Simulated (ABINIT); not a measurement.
## Run report: ZnAu, optical-spectrum calculation (part 2 of 2)

ZnAu (Pm-3m, 2 atoms in the cell); Kohn-Sham DFT of a periodic cell, LDA-PZ, PseudoDojo NC SR LDA v0.4 stringent, no spin polarisation (ABINIT 10.8.3); cutoff 979.61 eV, 12×12×12 k-mesh, Gaussian smearing of 0.2 eV. The structure derives from an entry of the Crystallography Open Database.

Geometry of the input (Å; fractional positions):
```
3.1470  0.0000  0.0000
0.0000  3.1470  0.0000
0.0000  0.0000  3.1470
Au 0.0000  0.0000  0.0000
Zn 0.5000  0.5000  0.5000
```

**What the program printed, continued**
```
 Integrated electronic density in atomic spheres:
 ------------------------------------------------
 Atom  Sphere_radius  Integrated_density
    1        2.00000         15.56752617
    2        2.00000         18.10709614
================================================================================

 ----iterations are completed or convergence reached----

 Mean square residual over all n,k,spin=   13.344E-08; max=  93.992E-06
 reduced coordinates (array xred) for    2 atoms
       0.000000000000      0.000000000000      0.000000000000
       0.500000000000      0.500000000000      0.500000000000
 rms dE/dt=  0.0000E+00; max dE/dt=  0.0000E+00; dE/dt below (all hartree)
    1       0.000000000000      0.000000000000      0.000000000000
    2       0.000000000000      0.000000000000      0.000000000000

 cartesian coordinates (angstrom) at end:
    1      0.00000000000000     0.00000000000000     0.00000000000000
    2      1.57350000000000     1.57350000000000     1.57350000000000

 cartesian forces (hartree/bohr) at end:
    1     -0.00000000000000    -0.00000000000000    -0.00000000000000
    2     -0.00000000000000    -0.00000000000000    -0.00000000000000
 frms,max,avg= 0.0000000E+00 0.0000000E+00   0.000E+00  0.000E+00  0.000E+00 h/b

 cartesian forces (eV/Angstrom) at end:
    1     -0.00000000000000    -0.00000000000000    -0.00000000000000
    2     -0.00000000000000    -0.00000000000000    -0.00000000000000
 frms,max,avg= 0.0000000E+00 0.0000000E+00   0.000E+00  0.000E+00  0.000E+00 e/A
 length scales=  1.000000000000  1.000000000000  1.000000000000 bohr
              =  0.529177210544  0.529177210544  0.529177210544 angstroms
 Fermi (or HOMO) energy (hartree) =   0.40216   Average Vxc (hartree)=  -0.49665
 Eigenvalues (hartree) for nkpt=  56  k points:
 kpt#   1, nband= 24, wtk=  0.00463, kpt=  0.0417  0.0417  0.0417 (reduced coord)
  -4.21418   -3.50831   -2.54563   -2.54563   -2.54563   -1.71504   -1.71504   -1.71504
   0.01440    0.10490    0.10490    0.12867    0.12867    0.12946    0.20493    0.20493
   0.26401    0.26607    0.26607    0.57232    0.58046    0.58046    0.74285    0.85659
      occupation numbers for kpt#   1
   2.00000    2.00000    2.00000    2.00000    2.00000    2.00000    2.00000    2.00000
   2.00000    2.00000    2.00000    2.00000    2.00000    2.00000    2.00000    2.00000
   2.00000    2.00000    2.00000    0.00000    0.00000    0.00000    0.00000    0.00000
 prteigrs : prtvol=0 or 1, do not print more k-points.

--- !EnergyTerms
iteration_state     : {dtset: 1, }
comment             : Components of total free energy in Hartree
kinetic             :  1.34556117480846E+02
hartree             :  9.43281946066561E+01
xc                  : -4.72667863345875E+01
Ewald energy        : -2.32778675121705E+02
psp_core            :  1.09373580415357E+01
local_psp           : -2.70471056469155E+02
non_local_psp       : -4.57775891633430E+01
internal            : -3.56472436959753E+02
'-kT*entropy'       : -5.11171713177336E-04
total_energy        : -3.56472948131466E+02
total_energy_eV     : -9.70012307784888E+03
band_energy         : -3.67926675519597E+01
...

 Cartesian components of stress tensor (hartree/bohr^3)
  sigma(1 1)=  3.16799021E-04  sigma(3 2)=  0.00000000E+00
  sigma(2 2)=  3.16799021E-04  sigma(3 1)=  0.00000000E+00
  sigma(3 3)=  3.16799021E-04  sigma(2 1)=  0.00000000E+00

-Cartesian components of stress tensor (GPa)         [Pressure= -9.3205E+00 GPa]
- sigma(1 1)=  9.32054899E+00  sigma(3 2)=  0.00000000E+00
- sigma(2 2)=  9.32054899E+00  sigma(3 1)=  0.00000000E+00
- sigma(3 3)=  9.32054899E+00  sigma(2 1)=  0.00000000E+00

================================================================================
== DATASET  2 ==================================================================

--- !DatasetInfo
iteration_state: {dtset: 2, }
dimensions: {natom: 2, nkpt: 56, mband: 30, nsppol: 1, nspinor: 1, nspden: 1, mpw: 2218, }
cutoff_energies: {ecut:  36.0, pawecutdg:  -1.0, }
electrons: {nelect:   3.90000000E+01, charge:   0.00000000E+00, occopt:   7.00000000E+00, tsmear:   7.34986444E-03, }
meta: {optdriver: 0, ionmov: 0, optcell: 0, iscf: -3, paral_kgb: 0, }
...

 mkfilename : getden/=0, take file _DEN from output of DATASET   1.

 Exchange-correlation functional for the present dataset will be:
  LDA: Perdew-Zunger-Ceperley-Alder - ixc=2
  J.P.Perdew and A.Zunger, PRB 23, 5048 (1981)

 Real(R)+Recip(G) space primitive vectors, cartesian coordinates (Bohr,Bohr^-1):
 R(1)=  5.9469681  0.0000000  0.0000000  G(1)=  0.1681529  0.0000000  0.0000000
 R(2)=  0.0000000  5.9469681  0.0000000  G(2)=  0.0000000  0.1681529  0.0000000
 R(3)=  0.0000000  0.0000000  5.9469681  G(3)=  0.0000000  0.0000000  0.1681529
 Unit cell volume ucvol=  2.1032303E+02 bohr^3
 Angles (23,13,12)=  9.00000000E+01  9.00000000E+01  9.00000000E+01 degrees

 getcut: wavevector=  0.0000  0.0000  0.0000  ngfft=  36  36  36
         ecut(hartree)=     36.000   => boxcut(ratio)=   2.24125

 getcut : COMMENT -
  Note that boxcut > 2.2 ; recall that boxcut=Gcut(box)/Gcut(sphere) = 2
  is sufficient for exact treatment of convolution.
  Such a large boxcut is a waste : you could raise ecut
  e.g. ecut=   45.208858 Hartrees makes boxcut=2

--------------------------------------------------------------------------------

================================================================================

--- !BeginCycle
iteration_state: {dtset: 2, }
solver: {iscf: -3, nstep: 120, nline: 4, wfoptalg: 0, }
tolerances: {tolwfr: 1.00E-12, }
...

     iter   Etot(hartree)      deltaE(h)  residm     vres2
 Non-SCF case, kpt    1 (  0.04167  0.04167  0.04167), residuals and eigenvalues=
  6.29E-13  4.10E-13  1.26E-13  8.27E-13  9.69E-14  3.76E-13  8.12E-13  1.62E-13
  2.07E-13  5.81E-13  1.24E-13  1.50E-13  1.11E-13  1.72E-13  8.30E-13  7.57E-13
  7.46E-13  9.24E-13  3.31E-13  2.05E-13  7.46E-13  3.58E-13  3.06E-13  8.10E-13
  6.01E-13  8.54E-13  3.30E-13  7.27E-13  2.15E-06  1.08E-09
 -4.2142E+00 -3.5083E+00 -2.5456E+00 -2.5456E+00 -2.5456E+00 -1.7150E+00
 -1.7150E+00 -1.7150E+00  1.4397E-02  1.0490E-01  1.0490E-01  1.2867E-01
  1.2867E-01  1.2946E-01  2.0493E-01  2.0493E-01  2.6401E-01  2.6607E-01
  2.6607E-01  5.7232E-01  5.8046E-01  5.8046E-01  7.4285E-01  8.5659E-01
  8.5659E-01  1.0686E+00  1.0686E+00  1.0750E+00  1.1770E+00  1.2037E+00
 prteigrs : prtvol=0 or 1, do not print more k-points.

--- !ResultsGS
iteration_state: {dtset: 2, }
comment   : Summary of ground state results
lattice_vectors:
- [  5.9469681,   0.0000000,   0.0000000, ]
- [  0.0000000,   5.9469681,   0.0000000, ]
- [  0.0000000,   0.0000000,   5.9469681, ]
lattice_lengths: [   5.94697,    5.94697,    5.94697, ]
lattice_angles: [ 90.000,  90.000,  90.000, ] # degrees, (23, 13, 12)
lattice_volume:   2.1032303E+02
convergence: {deltae:  0.000E+00, res2:  0.000E+00, residm:  9.983E-13, diffor:  0.000E+00, }
etotal    :  -3.56472948E+02
entropy   :   0.00000000E+00
fermie    :   4.02158977E-01
cartesian_stress_tensor: null
pressure_GPa: null
xred      :
- [  0.0000E+00,   0.0000E+00,   0.0000E+00, Au]
- [  5.0000E-01,   5.0000E-01,   5.0000E-01, Zn]
cartesian_forces: null
force_length_stats: {min: null, max: null, mean: null, }
...

 Integrated electronic density in atomic spheres:
 ------------------------------------------------
 Atom  Sphere_radius  Integrated_density
    1        2.00000         15.56752617
    2        2.00000         18.10709613
================================================================================

 ----iterations are completed or convergence reached----

 Mean square residual over all n,k,spin=   41.482E-14; max=  99.828E-14
 reduced coordinates (array xred) for    2 atoms
       0.000000000000      0.000000000000      0.000000000000
       0.500000000000      0.500000000000      0.500000000000

 cartesian coordinates (angstrom) at end:
    1      0.00000000000000     0.00000000000000     0.00000000000000
    2      1.57350000000000     1.57350000000000     1.57350000000000
 length scales=  1.000000000000  1.000000000000  1.000000000000 bohr
              =  0.529177210544  0.529177210544  0.529177210544 angstroms
 Eigenvalues (hartree) for nkpt=  56  k points:
 kpt#   1, nband= 30, wtk=  0.00463, kpt=  0.0417  0.0417  0.0417 (reduced coord)
  -4.21418   -3.50831   -2.54563   -2.54563   -2.54563   -1.71504   -1.71504   -1.71504
   0.01440    0.10490    0.10490    0.12867    0.12867    0.12946    0.20493    0.20493
   0.26401    0.26607    0.26607    0.57232    0.58046    0.58046    0.74285    0.85659
   0.85659    1.06860    1.06860    1.07502    1.17703    1.20368
      occupation numbers for kpt#   1
   2.00000    2.00000    2.00000    2.00000    2.00000    2.00000    2.00000    2.00000
   2.00000    2.00000    2.00000    2.00000    2.00000    2.00000    2.00000    2.00000
   2.00000    2.00000    2.00000    0.00000    0.00000    0.00000    0.00000    0.00000
   0.00000    0.00000    0.00000    0.00000    0.00000    0.00000
 prteigrs : prtvol=0 or 1, do not print more k-points.

--- !EnergyTerms
iteration_state     : {dtset: 2, }
comment             : Components of total free energy in Hartree
kinetic             :  1.34556117370737E+02
hartree             :  9.43281946066562E+01
xc                  : -4.72667863345875E+01
Ewald energy        : -2.32778675121705E+02
psp_core            :  1.09373580415357E+01
local_psp           : -2.70471056469155E+02
non_local_psp       : -4.57775891329338E+01
internal            : -3.56472437039453E+02
'-kT*entropy'       : -5.11171711414792E-04
total_energy        : -3.56472948211164E+02
...

--- !EnergyTermsDC
iteration_state     : {dtset: 2, }
comment             : '"Double-counting" decomposition of free energy'
band_energy         : -3.67926675044839E+01
Ewald energy        : -2.32778675121705E+02
psp_core            :  1.09373580415357E+01
xc_dc               : -9.78384523751051E+01
internal            : -3.56472436959759E+02
'-kT*entropy'       : -5.11171711414792E-04
total_energy_dc     : -3.56472948131470E+02
...

================================================================================
== DATASET  3 ==================================================================

--- !DatasetInfo
iteration_state: {dtset: 3, }
dimensions: {natom: 2, nkpt: 56, mband: 26, nsppol: 1, nspinor: 1, nspden: 1, mpw: 2218, }
cutoff_energies: {ecut:  36.0, pawecutdg:  -1.0, }
electrons: {nelect:   3.90000000E+01, charge:   0.00000000E+00, occopt:   7.00000000E+00, tsmear:   7.34986444E-03, }
meta: {optdriver: 8, wfk_task: 7, }
...

 mkfilename : getwfk/=0, take file _WFK from output of DATASET   2.

 Exchange-correlation functional for the present dataset will be:
  LDA: Perdew-Zunger-Ceperley-Alder - ixc=2
  J.P.Perdew and A.Zunger, PRB 23, 5048 (1981)

--------------------------------------------------------------------------------

 Computation of velocity matrix elements (DDK)

 Parameters extracted from the Abinit header:
    ecut:     36.0
    nkpt:    1728
    mband:   30
    nsppol:  1
    nspinor: 1
    useylm:  0
    inclvkb: 2
    bmin: 1, bmax: 30
    Computing diagonal and off-diagonal matrix elements
    Between band index bmin: 1, bmax: 30

== END DATASET(S) ==============================================================
================================================================================

 -outvars: echo values of variables after computation  --------
            acell      1.0000000000E+00  1.0000000000E+00  1.0000000000E+00 Bohr
           etotal1    -3.5647294813E+02
           etotal2    -3.5647294813E+02
           etotal3     0.0000000000E+00
            fcart1    -0.0000000000E+00 -0.0000000000E+00 -0.0000000000E+00
                      -0.0000000000E+00 -0.0000000000E+00 -0.0000000000E+00
            fcart3     0.0000000000E+00  0.0000000000E+00  0.0000000000E+00
                       0.0000000000E+00  0.0000000000E+00  0.0000000000E+00
            rprim      5.9469681182E+00  0.0000000000E+00  0.0000000000E+00
                       0.0000000000E+00  5.9469681182E+00  0.0000000000E+00
                       0.0000000000E+00  0.0000000000E+00  5.9469681182E+00
           strten1     3.1679902120E-04  3.1679902120E-04  3.1679902120E-04
                       0.0000000000E+00  0.0000000000E+00  0.0000000000E+00
           strten3     0.0000000000E+00  0.0000000000E+00  0.0000000000E+00
                       0.0000000000E+00  0.0000000000E+00  0.0000000000E+00
           xangst      0.0000000000E+00  0.0000000000E+00  0.0000000000E+00
                       1.5735000000E+00  1.5735000000E+00  1.5735000000E+00
             xred      0.0000000000E+00  0.0000000000E+00  0.0000000000E+00
                       5.0000000000E-01  5.0000000000E-01  5.0000000000E-01
 Calculation completed.
```

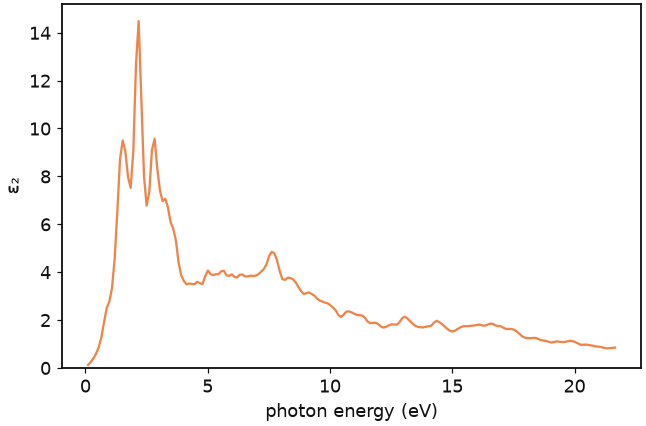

Fig. 1: Imaginary part of the dielectric function (first component that the program prints). The highest peak, 14.5, lies at 2.18 eV.

**Results in brief**

| quantity | value |
| --- | --- |
| outcome | converged |
| space group (tolerance 0.01 Å) | Pm-3m (221) |
| electrons treated | 39 |
| free energy | −9700.1231 eV |
| Fermi energy of the self-consistent step | 10.943 eV |
| pressure | −9.32 GPa |
| largest force (length of the vector) | under 0.001 eV/Å |
| hardware | 1 thread of Arm Neoverse V1, 24 GiB of memory available, shared host |
| wall time | 5.7 min |
| peak memory | 2 GiB |

**Remarks**

Points of doubt noted for this run: no intraband term. Spin–orbit coupling is left out, which matters for Au. The cell is under a tension of 9.3 GPa at this level, so it is not at its volume of zero pressure.
